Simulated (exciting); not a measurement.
# A series of single points on Nb

System: Nb (Fm-3m, 1 atom in the cell).
Method: Kohn-Sham DFT of a periodic cell, PBEsol, all-electron LAPW+lo, shipped species files, no spin polarisation (exciting sodium).

The 7 runs differ only in the geometry, by an even scaling of the cell at fixed fractional positions. The structure derives from an entry of the Crystallography Open Database.

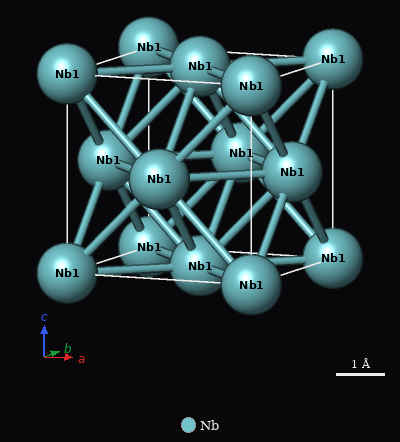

Figure 1. The structure of run 4 (ball-and-stick view of the cell 4 times as large as that of the calculation, set on its symmetry axes, seen slightly off an axis; atoms are numbered from 1 in the order of the input). An atom can appear more than once, as a periodic image.

## Input of run 4
```
<input>
  <title>Nb</title>
  <structure speciespath="./" tshift="false">
    <crystal scale="1">
      <basevect>0.000000000000 3.996770753584 3.996770753584</basevect>
      <basevect>3.996770753584 0.000000000000 3.996770753584</basevect>
      <basevect>3.996770753584 3.996770753584 0.000000000000</basevect>
    </crystal>
    <species speciesfile="Nb.xml" rmt="2.3">
      <atom coord="0.000000000000 0.000000000000 0.000000000000"/>
    </species>
  </structure>
  <groundstate do="fromscratch" ngridk="11 11 11" rgkmax="9" gmaxvr="14" lmaxapw="10" lmaxmat="10" lmaxvr="8" xctype="GGA_PBE_SOL" stype="Fermi Dirac" swidth="0.00183747" nempty="12" ValenceRelativity="iora*" epsengy="1e-05" epspot="1e-05" maxscl="60" tforce="true" outputlevel="normal"/>
</input>
```

Command:
```bash
OMP_NUM_THREADS=1 exciting_smp
```

Lattice vectors (Å) and fractional positions of run 4:
```
   0.000000    2.115000    2.115000
   2.115000    0.000000    2.115000
   2.115000    2.115000    0.000000
Nb  0.000000  0.000000  0.000000
```

Run 3 has the same physical settings and fractional positions; its lattice vectors (Å) are:
```
   0.000000    2.100805    2.100805
   2.100805    0.000000    2.100805
   2.100805    2.100805    0.000000
```

## Results, with one run withheld

| run | volume per atom (Å³) | free energy per atom, from the lowest run given (meV) |
| --- | --- | --- |
| 1 | 17.786 | 2.85 |
| 2 | 18.165 | 0.00 |
| 3 | 18.543 | ? |
| 4 | 18.922 | 19.66 |
| 5 | 19.300 | 40.42 |
| 6 | 19.679 | 67.52 |
| 7 | 20.057 | 100.05 |

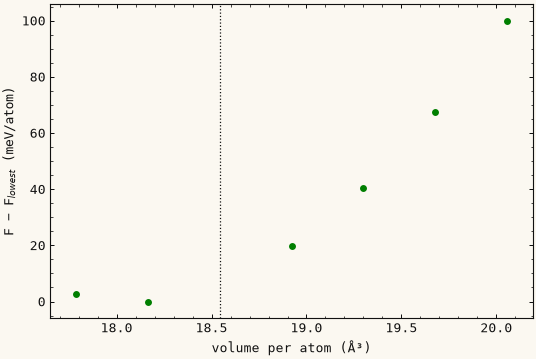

Figure 2. Free energy per atom of the runs given; the dotted line marks run 3.

Fit the runs given and predict run 3.

A cubic polynomial in V^(−2/3) (the Birch–Murnaghan form), fitted to the 6 runs given, misses them by at most 0.03 meV per atom. With x = V^(−2/3) − 0.14066 Å⁻², it reads F = 21.266 − 9630 x + 1.0736e+06 x² + 1.6696e+06 x³ (meV per atom). At run 3 it gives 5.89 meV per atom, and the run itself gives 6.05. The fit has its minimum at 18.093 Å³ per atom, where V d²F/dV² gives 182 GPa: the bulk modulus at this level, since symmetry fixes the shape and the positions.

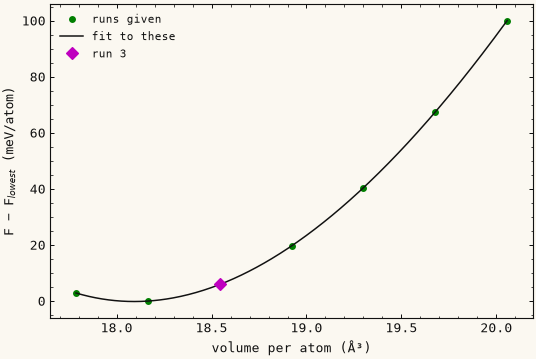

Figure 3. The fit and the withheld run.

## Some lines of the output (run 3)
```
[...]
 Fermi energy                               :         0.44222844
 DOS at Fermi energy (states/Ha/cell)       :        36.81555257
 Absolute change in total energy   (target) :  0.581173E-03  ( 0.100000E-04)
 Total energy                               :     -3818.37239971
 DOS at Fermi energy (states/Ha/cell)       :        36.81554907
 Absolute change in total energy   (target) :  0.153694E-04  ( 0.100000E-04)
 Total energy                               :     -3818.37239934
 DOS at Fermi energy (states/Ha/cell)       :        36.81556508
 Absolute change in total energy   (target) :  0.366284E-06  ( 0.100000E-04)
 Total energy                               :     -3818.37239950
 DOS at Fermi energy (states/Ha/cell)       :        36.81556610
 Absolute change in total energy   (target) :  0.159538E-06  ( 0.100000E-04)
 Total energy                               :     -3818.37239949
 DOS at Fermi energy (states/Ha/cell)       :        36.81556229
```

Wall time of the runs: PBEsol equation of state (6 runs), 20 to 23 s each; PBEsol single point, 23 s. They ran on one thread of Arm Neoverse V1. This isn't a like-for-like benchmark. The hosts were shared with other jobs.
